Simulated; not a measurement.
A periodic structure is given below.

```cif
data_structure
_symmetry_space_group_name_H-M 'C m m 2'
_symmetry_Int_Tables_number 35
_cell_length_a 6.3182
_cell_length_b 6.3182
_cell_length_c 13.4353
_cell_angle_alpha 90.000
_cell_angle_beta 90.000
_cell_angle_gamma 90.000
_cell_volume 536.33
loop_
_atom_site_label
_atom_site_type_symbol
_atom_site_symmetry_multiplicity
_atom_site_Wyckoff_symbol
_atom_site_fract_x
_atom_site_fract_y
_atom_site_fract_z
_atom_site_occupancy
Al1 Al 2 a 0.00000 0.00000 0.70867 1
Al2 Al 2 a 0.00000 0.00000 0.37614 1
Ga1 Ga 4 c 0.25000 0.25000 0.20987 1
Ga2 Ga 4 c 0.25000 0.25000 0.54240 1
Ga3 Ga 2 b 0.00000 0.50000 0.70867 1
Ga4 Ga 2 b 0.00000 0.50000 0.37614 1
N1 N 4 d 0.74497 0.50000 0.29468 1
N2 N 4 d 0.74497 0.50000 0.62721 1
N3 N 4 e 0.00000 0.24497 0.79013 1
N4 N 4 e 0.00000 0.24497 0.45760 1
```

> Summarise the structure in words.

Its composition is AlGa$_{3}$N$_{4}$. It has 16 atoms to the cell (2 Al, 6 Ga, 8 N). Around each Al lie four N in a tetrahedral arrangement at 1.90 Å. The numbers of neighbours within bonding distance are Ga 2 to 4 (mean 3.3) and N 2 to 4 (mean 3.5). The contacts within bonding distance build AlGa3N4 layers parallel to (001).

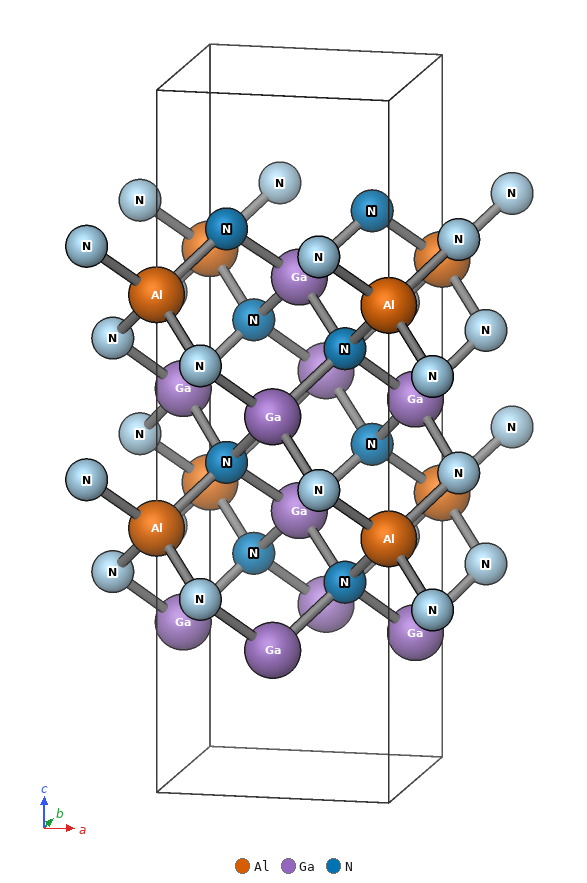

A ball-and-stick rendering, viewed slightly off an axis. Thin lines show the simulation cell, with boundary atoms drawn in all their periodic places. Bonds that leave the box are completed with the atoms at their other ends, in fainter colours.

Its origin is a structure listed in the Materials Project. The crystal was then opened or pressed together across a cut. It was the input of a calculation with the program.

At this level of theory the run's own cell isn't at rest (forces up to 2.2 eV/Å), so its distances can differ from those at equilibrium, the more so the softer the solid.

The PBEsol single point behind this (16 atoms in its input) took 47 s of wall time on 2 threads of Arm Neoverse V1, with a peak memory of 0.74 GiB. The command was `dft run input.yaml --threads 2 --pin off --max-ram 5120MiB --backend cpu --events-out ev --progress --plain --runs-dir out`. The host was shared with other jobs. The program was a development build.
